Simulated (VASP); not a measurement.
System: SiO₂, space group P4_12_12 (No. 92), 12 atoms in the cell.

```cif
data_structure
_symmetry_space_group_name_H-M 'P 1'
_symmetry_Int_Tables_number 1
_cell_length_a 4.9820
_cell_length_b 4.9820
_cell_length_c 6.9630
_cell_angle_alpha 90.000
_cell_angle_beta 90.000
_cell_angle_gamma 90.000
_cell_volume 172.82
loop_
_atom_site_label
_atom_site_type_symbol
_atom_site_fract_x
_atom_site_fract_y
_atom_site_fract_z
_atom_site_occupancy
Si1 Si 0.79897 0.20103 0.75000 1
Si2 Si 0.70103 0.70103 0.50000 1
Si3 Si 0.20103 0.79897 0.25000 1
Si4 Si 0.29897 0.29897 0.00000 1
O1 O 0.10347 0.23989 0.82187 1
O2 O 0.26011 0.60347 0.07187 1
O3 O 0.89653 0.76011 0.32187 1
O4 O 0.73989 0.39653 0.57187 1
O5 O 0.60347 0.26011 0.92813 1
O6 O 0.76011 0.89653 0.67813 1
O7 O 0.39653 0.73989 0.42813 1
O8 O 0.23989 0.10347 0.17813 1
```

Computed with VASP: revPBE, VASP PAW PBE potentials, release 64 (Si, O), no spin polarisation, no spin-orbit coupling, 6×6×4 k mesh, 520 eV cutoff, Fermi-Dirac smearing of 0.05 eV.

What does the calculation give for the electronic structure? The path is Γ–X–M–Γ–Z–R–A–Z|X–R|M–A.

The material is gapped. The gap along this path is 5.99 eV and direct: both edges lie at Γ. The top valence level at Γ is a single band, not degenerate (spin aside). The direct gaps are 5.99 eV at Γ, 8.48 eV at X and 8.46 eV at R.

The PAW data sets were made with another functional. LDA, GGA and most meta-GGA functionals understate gaps. The usual form of SiO2 is α-quartz.

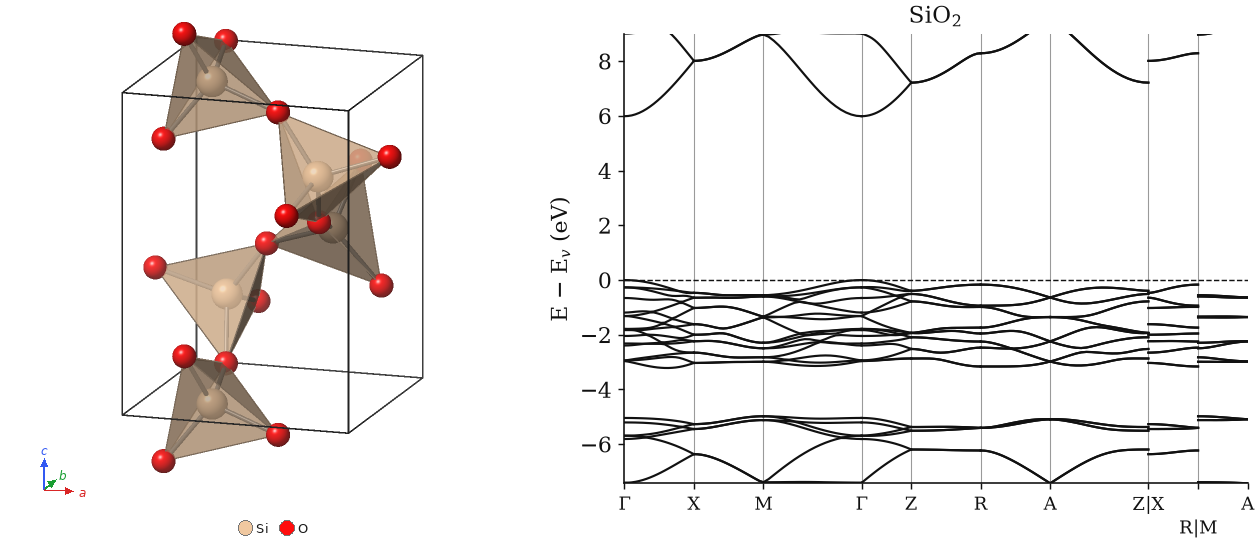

Band structure, beside the structure. Energies are counted from the top of the valence band.

Cost: the revPBE band structure behind this (12 atoms in its input) needed 5.4 min of wall time on one MPI rank of Intel Xeon 6975P-C (Granite Rapids). The command was `mpirun -np 1 vasp_std > vasp.out`. The host was shared with other jobs, which can slow a run.
